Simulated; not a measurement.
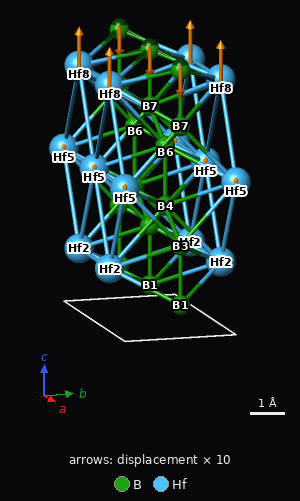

This is a constrained relaxation of a slab of composition HfB2 (cut from the P6/mmm phase). The starting structure is drawn faded, the final one solid; orange arrows show the displacements, 10 times their true length.

Style: ball-and-stick. Shown: the 2 × 1 repeat of the cell, outlined in the plane, without the vacuum, slightly off an axis.

Case: clean slab, lower half held. The slab is the (1 0 0) face of HfB2. 4 atoms are held fixed.

Method: DFT PBEsol, scalar-relativistic, plane waves, PAW. Settings: plane-wave cutoff 420 eV; k-point mesh 9 × 8 × 1; occupations gaussian; smearing width 0.1 eV; no spin polarisation; dipole correction; atoms relaxed in a fixed cell; force threshold 0.03 eV/Å; at most 70 steps.

Question: Which element moves most?

Answer: Hafnium: up to 0.13 Å, against 0.10 Å for boron.

Question: Describe the change and its energy.

Answer: The largest move is that of a Hf atom, 0.13 Å along the normal (+c). By element the largest moves are Hf 0.13 Å, B 0.10 Å. The lattice vectors keep their values. Among the contacts that change: Hf–Hf 3.127 → 3.227 Å, B–B 1.806 → 1.708 Å, B–Hf 2.496 → 2.582 Å, B–Hf 2.496 → 2.423 Å. Among the angles between lasting bonds that change: Hf–B–Hf 137.6° → 147.6°, B–B–Hf 68.8° → 73.8°, Hf–B–Hf 87.3° → 90.7°. Over 4 geometry steps the energy falls by 0.192 eV per cell of the calculation. The largest force component left free by the constraints goes from 1.7 to 0.0086 eV/Å. The run took about 2.7 core-minutes on a shared host.
